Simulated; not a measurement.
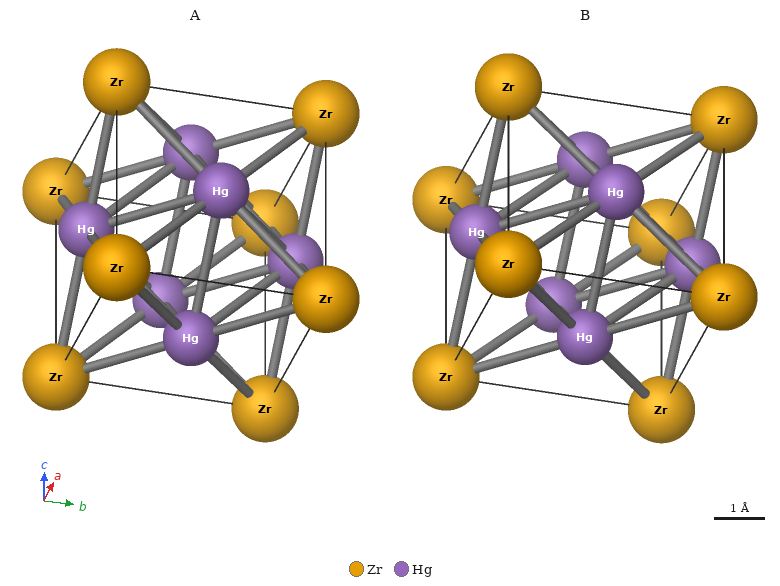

Two geometries of solid ZrHg₃ (set up in Pm-3m): one is the relaxed structure, the other was perturbed away from it. The picture is a ball-and-stick view of the cell of the calculation, seen from a free direction.

Method: DFT PBEsol, scalar-relativistic, plane waves, PAW. (plane-wave cutoff 420 eV; k-point mesh 12 × 12 × 12; occupations gaussian; smearing width 0.1 eV; no spin polarisation)

> Which is the distorted one, and what does the distortion cost?

Structure B is the perturbed one. Biaxial strain in the a–b plane, +3.0 %, is applied. The c axis and the atoms are relaxed. Cell: a = b 4.362 → 4.492 Å (+3.0 %), c 4.362 → 4.165 Å (−4.5 %). Volume +1.3 %. The atoms keep their places relative to the cell (all moves are under 0.005 Å). Among the bonded contacts that change: Hg–Zr 3.084 → 3.063 to 3.177 Å, Hg–Hg 3.084 → 3.063 to 3.177 Å. The space group (tolerance 0.01 Å) goes from Pm-3m (No. 221) to P4/mmm (No. 123). The energy rises by 4.9 meV per atom. Pressure: 0.0 GPa before, −1.1 GPa after. The principal stresses (compression positive) are 0.0 GPa along c and −1.7 GPa across it.

Wall time of the runs with 4 atoms in the input, where recorded: PBEsol single point, 15 s; PBEsol cell relaxation, 3.4 min. They ran on one thread of Arm Neoverse V1. The times give a sense of scale, and aren't a controlled comparison. The hosts were shared with other jobs. The program was a development build.
